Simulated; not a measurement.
```
CELL_PARAMETERS angstrom
12.27743 0.00000 0.00727
0.00000 3.04732 0.00000
-1.38044 0.00000 5.64415
ATOMIC_POSITIONS crystal
Ga 0.34127 0.00000 0.68542
Ga 0.84127 0.50000 0.68542
Ga 0.15873 0.50000 0.31458
Ga 0.65873 0.00000 0.31458
Ga 0.40948 0.50000 0.20461
Ga 0.90948 0.00000 0.20461
Ga 0.09052 0.00000 0.79539
Ga 0.59052 0.50000 0.79539
O 0.00377 0.50000 0.74407
O 0.50377 0.00000 0.74407
O 0.49623 0.00000 0.25593
O 0.99623 0.50000 0.25593
O 0.32678 0.50000 0.43723
O 0.82678 0.00000 0.43723
O 0.17322 0.00000 0.56277
O 0.67322 0.50000 0.56277
O 0.16527 0.00000 0.10959
O 0.66527 0.50000 0.10959
O 0.33473 0.50000 0.89041
O 0.83473 0.00000 0.89041
```

Space group C2/m; a cell that goes back to a database of computed crystals (as listed there, or changed since), not necessarily the ambient phase.

Theory: DFT PBEsol, scalar-relativistic, plane waves, PAW.

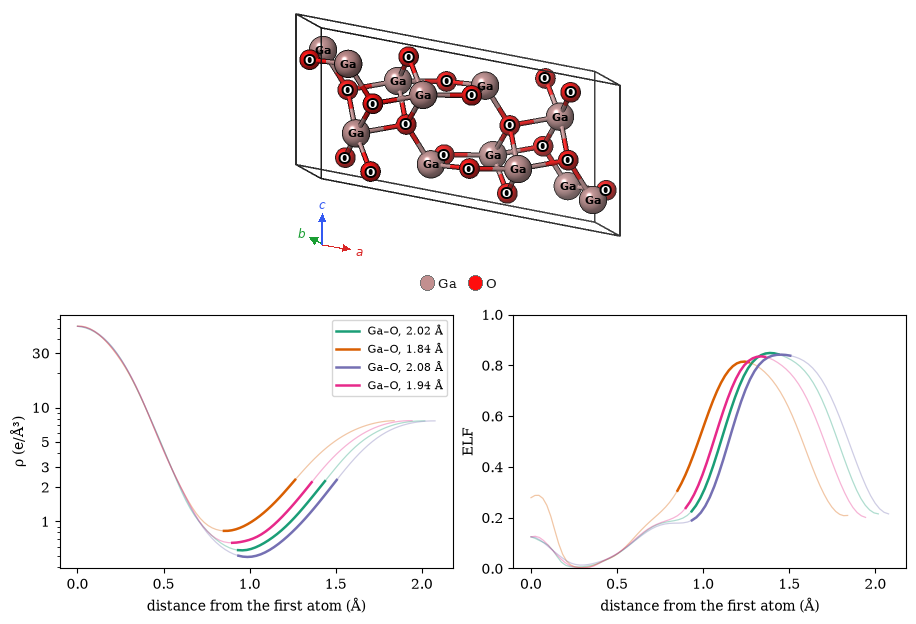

Ga2O3. Valence charge density (pseudo) and electron localisation function along straight lines between neighbouring atoms. Thin, pale parts lie inside the atomic spheres. The structure is drawn too.

The density is the valence pseudo-density of a PAW calculation; it isn't the true density close to the nuclei.

Compare the contacts.

Answer. Ga–O (2.02 Å): ρ is about 0.57 e/Å³ halfway; the ELF peaks at about 0.85 in the valence shell of O, 0.6 Å from its nucleus, and is about 0.30 at the midpoint.
Ga–O (1.84 Å): the density is about 0.85 e/Å³ at the midpoint; the ELF peaks at about 0.80 in the valence shell of O, 0.6 Å from its nucleus, and is about 0.40 at the midpoint.
Ga–O (2.08 Å): ρ at the midpoint is about 0.5 e/Å³; the ELF peaks at about 0.85 in the valence shell of O, 0.6 Å from its nucleus, and is about 0.30 at the midpoint: no localised pair shows between them.
Ga–O (1.94 Å): the density is about 0.67 e/Å³ at the midpoint; the ELF peaks at about 0.85 in the valence shell of O, 0.6 Å from its nucleus, and is about 0.35 at the midpoint.

The PBEsol cell relaxation behind this (10 atoms in its input) took 15 s of wall time on 8 threads of Arm Neoverse V2, with a peak memory of 0.8 GiB. Command: `dft run input.yaml --threads 8 --pin off --max-ram 16384MiB --backend cpu --events-out ev --progress --plain --runs-dir out`. The host was shared, so the time is rough. The program was a development build.
